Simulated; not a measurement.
Consider P.

Space group R-3m; not relaxed (largest force 0.3 eV/Å). The cell comes from a database of computed structures, not from a measurement.

```
P
1.0
     3.45145    0.00000    0.00000
    -1.72573    2.98904    0.00000
     0.00000    0.00000    9.38904
P
6
Direct
  0.66667 0.33333 0.56041
  0.33333 0.66667 0.89375
  0.00000 0.00000 0.22708
  0.00000 0.00000 0.77292
  0.66667 0.33333 0.10625
  0.33333 0.66667 0.43959
```

All numbers below come from DFT PBEsol, scalar-relativistic, plane waves, PAW.

Q: What makes up the frontier states of this crystal?

A: The calculation finds no gap at the Fermi level.
The states at the Fermi level: P 3p (75 %) and P 3s (25 %) by Löwdin projection on a minimal orbital set.

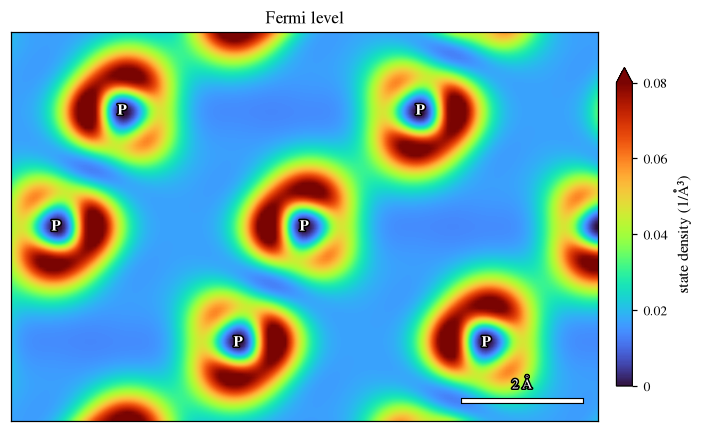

Computed densities of these states (window −0.25 to +0.25 eV about the Fermi level) on the (110) plane of the conventional cell.

In a PAW calculation such maps are meaningful between the atoms, not at the nuclei.

Cost of the run: 9.3 s on 1 thread of Arm Neoverse N1, on a shared host, peak memory 0.34 GiB.
